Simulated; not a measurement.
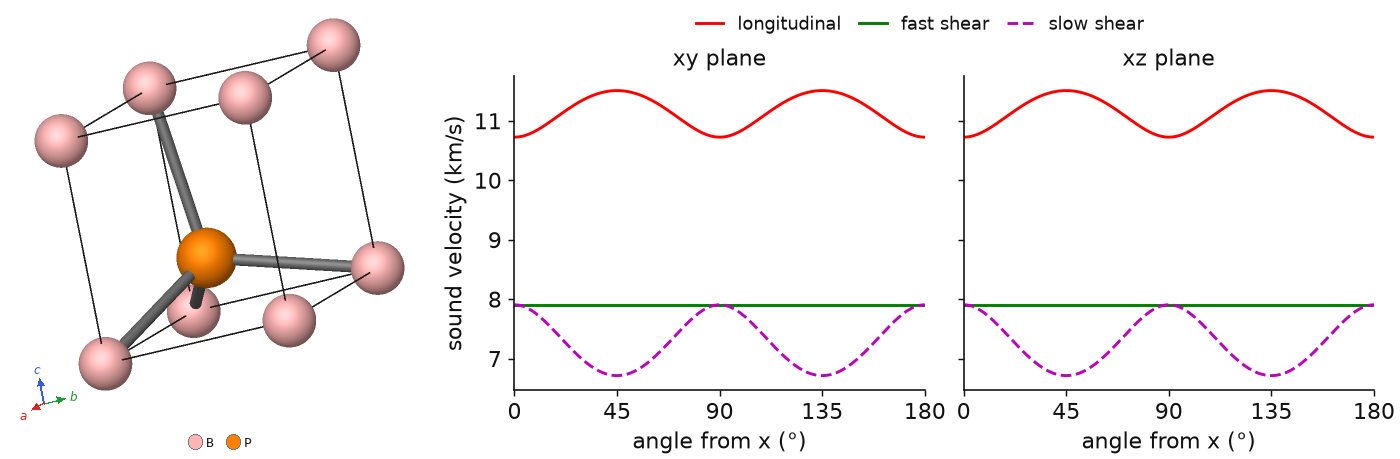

The plot gives the computed sound velocities against the direction of travel in the xy and xz planes, from the elastic constants and the density for BP, space group F-43m (No. 216). The cell is drawn beside the plot.

Structure:
```xyz
2
Lattice="0.0000 2.2742 2.2742 2.2742 0.0000 2.2742 2.2742 2.2742 0.0000" Properties=species:S:1:pos:R:3 pbc="T T T"
B     0.0000    0.0000    0.0000
P     1.1371    1.1371    1.1371
```

Computed with an electronic-structure code: elastic stress-strain coefficients at zero temperature from small strains of the given cell, Voigt order xx yy zz yz xz xy, Cartesian axes of the cell vectors; plane waves with PAW datasets, Γ-centred k mesh. Level: PBE, no spin polarisation.

wave cutoff 420 eV; k mesh 12×12×12; occupations fixed; ions relaxed; strain amplitude 0.002.

Question: How fast does sound travel along the Cartesian axes?

Answer: Along x the longitudinal wave runs at 10.73 km/s and the transverse ones at 7.91 and 7.91 km/s, the same along y and z; along x + y they run at 11.51, 7.91 and 6.72 km/s (density 2.95 g/cm³).

The PBE elastic-constant run behind this (2 atoms in its input) needed 31 s of wall time on one thread of AMD EPYC 9R45 (Zen 5), with a peak memory of 0.43 GiB. The command was `dft run input.yaml --threads 1 --pin off --max-ram 2560MiB --backend cpu --events-out ev --progress --plain --runs-dir out`. The host was shared with other jobs. The program was a development build.
